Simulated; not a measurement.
# Single-point calculation of NiO (part 2 of 2)

The same run, continued: NiO (Fm-3m, 4 atoms in the cell); DFT r2SCAN+U, scalar-relativistic, plane waves, PAW, Ueff = 3 eV on Ni atom 1 d; Ueff = 3 eV on Ni atom 3 d, spin-polarised; cutoff 500 eV, 8×8×8 k-mesh, Gaussian smearing of 0.05 eV, collinear spins. The structure derives from an entry of the Crystallography Open Database. It belongs to a series of runs on one base structure; here: from atoms, default search.

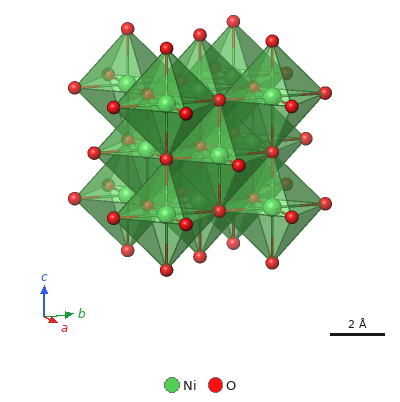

Figure 1. The structure as given in the input (polyhedral view of the cell 2 times as large as that of the calculation, set on its symmetry axes, seen slightly off an axis; polyhedra are completed across the faces of the cell).

The program's output, continued:
```
SCF iter   1: F=-12826.031509 eV  HF=-12826.031509 eV  |F-HF|=1.26e-7  |Δ(HF+E_count)|=         —  Δρ=9.48e-6 (↑9.48e-6 ↓9.48e-6)  dr2=2.63e-8  dr2_τ=1.39e-9  dr2_m=7.70e-9  M=0.000 μB ∫|m|=3.818 μB  ethr=5.48e-11  ⟨swp⟩=1.0  Hψ=49506  notcnv=0
preconditioner: auto → none  [insulator: Δε(μ)=2.395 eV  Ē_g=15.236 eV  σ=0.050 eV  W_gap=1.00  n_scr=14 (ndim 8)  ℏωp=34.7 eV  f_vac=0.000  D(μ)=0.00/eV (n_scr^D=0)  ε∞_Penn≈6.2]
this state was not tested for a lower state beside it, because the mixer in use, unlike msr1, does not test its closes by its own steps (another_mixer; see scf.mixing.algorithm and scf.lower_state_search)
SCF converged after 15 iterations
Magnetization: 0.0000 μB (24.0000 up, 24.0000 down)
Absolute magnetization: 3.8242 μB (∫|ρ↑−ρ↓|, with the PAW one-centre terms)
Spin contamination: 2.0023 ħ² per cell (⟨S²⟩ above its minimum at these occupations)
Per-site moments (μB) at R_I (Å): [(1.7356912485371627, 0.8626651728749998), (-0.07591548513302217, 0.862665172875), (-1.7356912485371627, 0.862665172875), (0.07591548513302185, 0.8626651728749998)]
Free energy (F): -12826.031509 eV
Harris-Foulkes:  -12826.031509 eV  (|F-HF|=1.26e-7)
Internal energy: -12826.031509 eV  (E = F + TS)
E sigma→0 (E₀):  -12826.031509 eV
Fermi energy:    14.844687 eV
--- Per-component energies (eV) ---
  E_band       = -754.724889
  E_kinetic    = 901.560584
  E_local      = -8006.104837  (includes V_loc(G=0)·N_el)
  E_nonlocal   = 1390.610648
  E_hartree    = 3294.469068
  E_xc         = -300.027127
  E_vxc        = -436.437227  (∫ρ·V_xc dr)
  E_hubbard    = 0.715281  (on-site DFT+U / exact-exchange correction)
  E_vhub       = -23.293214  (the Hubbard potential's part of the band-sum identity)
  E_paw        = -3613.828291  (= ΣΔE_a)
  E_vpaw       = -1198.852812  (= ΣTr[D̂ρ^β])
  E_aug_tail   = 0.001985  (compensation charges beyond the density's cutoff)
  E_vtau       = 28.855105  (kinetic-family band-sum trace: ∫τ·v_τ [+ j·A + Jᵃ·Aᵃ] dr)
  E_ewald      = -6492.764802
  E_core_change = -0.664019  (= ΣΔE_core)
  E_smearing   = -0.000000  (= −TS)
  E_closure    = 0.000000  (closes the sum)
  Σ components = -12826.031509   (vs F -12826.031509, Δ=0.00e0)
--- Forces (eV/Å), atoms counted from 1 ---
  atom   1  Ni     0.00000000     0.00000000    -0.00000000
  atom   2  O      0.00000000    -0.00000000     0.00000000
  atom   3  Ni     0.00000000    -0.00000000    -0.00000000
  atom   4  O      0.00000000     0.00000000    -0.00000000
  max |Σ_I F_I| component: 3.47e-29 eV/Å
--- Stress (GPa, compression-positive) ---
        3.591502      -0.000000       0.000000
       -0.000000       3.706170       0.000000
        0.000000       0.000000       3.706170
  P = ⅓ Tr σ = 3.6679 GPa (36.679 kbar)
--- Band table (eV; the first three rows and the last of 150) ---
  k-point 0 ↑: bands = ["-95.0899", "-91.8049", "-53.9845", "-53.9743", "-53.9743", "-50.8547", "-50.8460", "-50.8460", "-6.7311", "-5.3006", "7.4716", "8.3503", "8.6219", "8.6963", "9.4087", "9.4087", "9.8108", "10.2241", "10.2241", "10.7638", "10.7638", "11.6480", "11.6643", "11.6643", "16.0480", "16.3053", "16.3780", "20.9889", "25.9392", "26.8145", "31.9591", "31.9591"]
  k-point 1 ↑: bands = ["-95.0898", "-91.8047", "-53.9844", "-53.9764", "-53.9741", "-50.8546", "-50.8486", "-50.8458", "-6.6114", "-5.2684", "7.4850", "7.9553", "8.2030", "8.6947", "9.2883", "9.4390", "9.5507", "10.4103", "10.4684", "10.7460", "10.8121", "11.2613", "11.7416", "11.7553", "16.3651", "16.3878", "17.1759", "21.4966", "25.8785", "26.4063", "30.6291", "31.6889"]
  k-point 2 ↑: bands = ["-95.0895", "-91.8045", "-53.9841", "-53.9814", "-53.9735", "-50.8546", "-50.8542", "-50.8452", "-6.2855", "-5.2142", "7.2787", "7.3307", "7.5517", "8.4039", "8.9488", "9.1233", "9.5163", "10.4253", "10.6453", "10.6988", "11.0198", "11.0544", "11.8964", "12.3669", "16.4593", "17.1661", "18.7760", "22.7168", "25.2833", "25.7570", "28.4829", "30.4018"]
  k-point 74 ↓: bands = ["-95.0882", "-91.8032", "-53.9867", "-53.9867", "-53.9825", "-50.8610", "-50.8610", "-50.8522", "-5.4469", "-5.1592", "7.4673", "7.4673", "8.6803", "8.7046", "8.7046", "9.0441", "10.0517", "10.1750", "10.2456", "10.2456", "10.3024", "10.6696", "10.6696", "11.0701", "16.4078", "16.6368", "20.6905", "21.2686", "25.9350", "25.9350", "26.8177", "26.8177"]
Occupation matrices written to [file]
--- Löwdin populations: 4 sites ---
  site symbol       q [e]    m [muB]
     0     Ni     16.7501     1.7331
     1      O      7.1329    -0.0949
     2     Ni     16.7501    -1.7331
     3      O      7.1329     0.0949
  spilling = 0.004873 (of n_electrons = 48.000000)
--- Occupation matrices: 2 shells (run DFT+U table (all-electron-ortho-atomic); ε = 3.72e-3) ---
  Ni0 d_3D: site group Oh (m-3m); on the run's cell D4h (4/mmm)
  Ni0 d_3D up     Tr n = 4.9909  λ = 0.997 0.997 0.999 0.999 0.999  [5× z2 0.20 (T2g 0.60) T2g(0.60)/Eg(0.40)]
  Ni0 d_3D dn     Tr n = 3.2503  λ = 0.127 0.129 0.998 0.998 0.998  [2× z2 0.50 (Eg 1.00) Eg(1.00)/A1g(0.50) | 3× xz 0.33 (T2g 1.00) T2g(1.00)/Eg(0.67)]
  Ni2 d_3D: site group Oh (m-3m); on the run's cell D4h (4/mmm)
  Ni2 d_3D up     Tr n = 3.2503  λ = 0.127 0.129 0.998 0.998 0.998  [2× z2 0.50 (Eg 1.00) Eg(1.00)/A1g(0.50) | 3× xz 0.33 (T2g 1.00) T2g(1.00)/Eg(0.67)]
  Ni2 d_3D dn     Tr n = 4.9909  λ = 0.997 0.997 0.999 0.999 0.999  [5× z2 0.20 (T2g 0.60) T2g(0.60)/Eg(0.40)]
  Tr n, λ and their labels are of the run-group-symmetrised matrices; stabiliser: 32 of 64 elements of G0×{1,Θ} (closed), max defect 2.7e-15 at τ = 7.9e-4
```

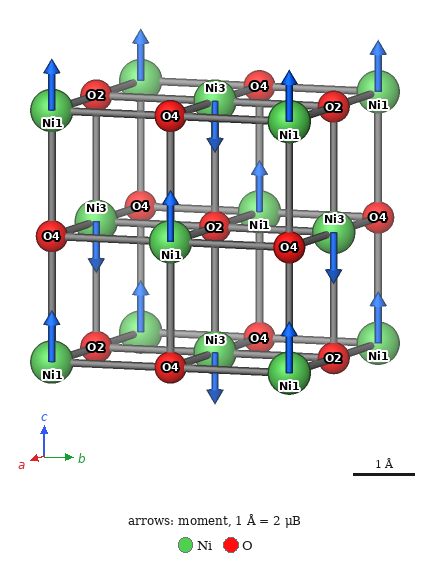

Figure 2. Magnetic moments of the sites as blue arrows (ball-and-stick view of the cell 2 times as large as that of the calculation, set on its symmetry axes, seen slightly off an axis; atoms are numbered from 1 in the order of the input); small moments hardly show. The run is collinear, so the axis drawn is arbitrary. Site moments: Ni1 (1.74 μB); Ni3 (−1.74 μB); O2 (−0.08 μB); O4 (0.08 μB). They are counted near the atoms and needn't add up to the moment of the cell.

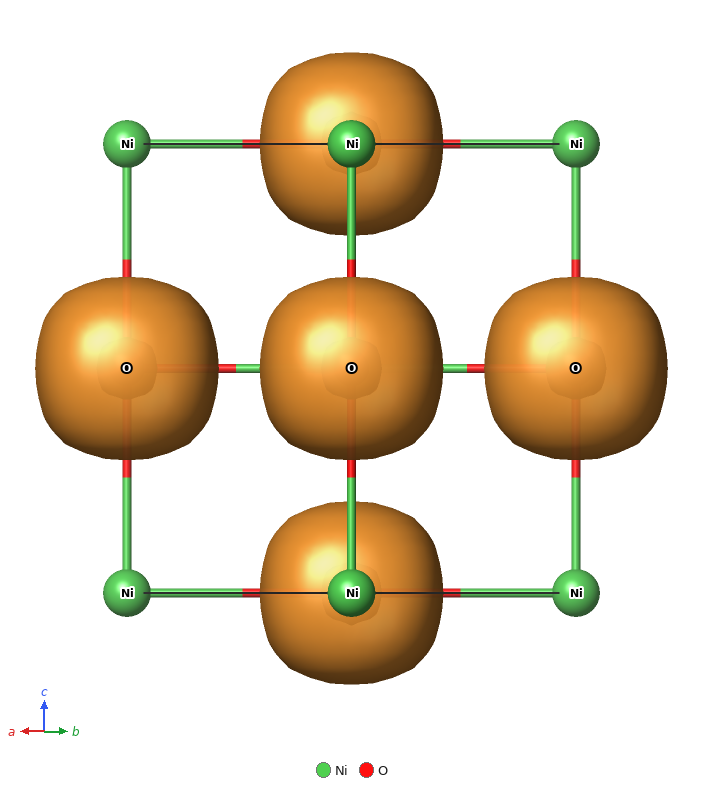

Figure 3. Isosurface of the ELF at 0.6 (orange), seen along [110]. Only the valence region is drawn (cores and ρ < 0.01 e/Å³ removed). Sticks mark near contacts. The outline is the cell set on symmetry axes of the magnetic structure. Along the contacts the grid gives the following. Ni–O (2.09 Å): the ELF is about 0.15 at the midpoint. In a PAW calculation such maps are meaningful between the atoms, not at the nuclei.

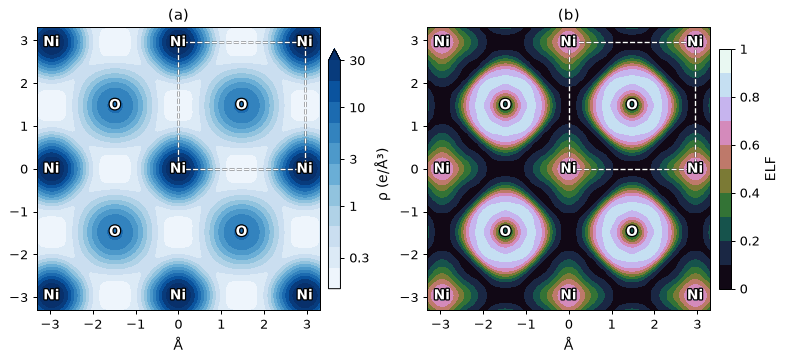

Figure 4. (a) valence charge density (pseudo); (b) ELF on the (001) plane of the conventional cell of the magnetic structure. Atoms in the plane: Ni and O. Ni–O (2.09 Å): ρ at the midpoint is about 0.43 e/Å³; the ELF is about 0.15 at the midpoint. Away from the nuclei the density in this plane falls to 0.15 e/Å³ at its lowest. The strong features right at Ni lie inside the PAW spheres (semicore, d or f shells) and say nothing about bonding.

The run was set up as follows.

Input:
```yaml
crystal:
  lattice:
    - [0.0, 2.09130951, 2.09130951]
    - [4.18261902, 2.09130951, 2.09130951]
    - [4.18261902, 4.18261902, 0.0]
  atoms:
    - { symbol: Ni, position: [0.0, 0.0, 0.0], spin: 2.0 }
    - { symbol: O, position: [0.5, 0.5, 0.0] }
    - { symbol: Ni, position: [0.0, 0.0, 0.5], spin: -2.0 }
    - { symbol: O, position: [0.5, 0.5, 0.5] }
basis:
  ecutwfc: 500
  ecutrho_ratio: 4
kpoints:
  mp_grid: { grid: [8, 8, 8] }
hamiltonian:
  xc: r2scan
  hubbard:
    sites: [{ site: 0, l: d, u_eff: 3.0 }, { site: 2, l: d, u_eff: 3.0 }]
scf:
  occupations: { method: gaussian, width: 0.05 }
output:
  forces: true
  stress: true
  eigenvalues: true
  populations: true
  hubbard: { sites: [{ site: 0, l: d }, { site: 2, l: d }] }
  write_density: true
  write_potential: true
  elf: true
  volumetric_format: npy
magnetization:
  spin_polarized: true
```

Launched with:
```bash
dft run input.yaml --threads 4 --pin off --max-ram 6144MiB --backend cpu --events-out ev --progress --plain --runs-dir out
```

Results in brief:

```json
{"quantity": "outcome", "value": "converged"}
{"quantity": "space group (tolerance 0.01 Å)", "value": "Fm-3m (225)"}
{"quantity": "electrons treated", "value": "48"}
{"quantity": "free energy", "value": "−12826.0315 eV"}
{"quantity": "Fermi energy", "value": "14.845 eV"}
{"quantity": "gap on the k-point mesh", "value": "2.39 eV"}
{"quantity": "net moment of the cell", "value": "0.00 μB"}
{"quantity": "integrated absolute moment", "value": "3.82 μB"}
{"quantity": "pressure", "value": "3.67 GPa"}
{"quantity": "largest force (length of the vector)", "value": "under 0.001 eV/Å"}
{"quantity": "hardware", "value": "4 threads of Arm Neoverse V1, 24 GiB of memory available, shared host"}
{"quantity": "wall time", "value": "16 s (CPU time 61 s)"}
{"quantity": "peak memory", "value": "1.2 GiB"}
```

Notes:

Warnings of the run: no lower state was ruled out.
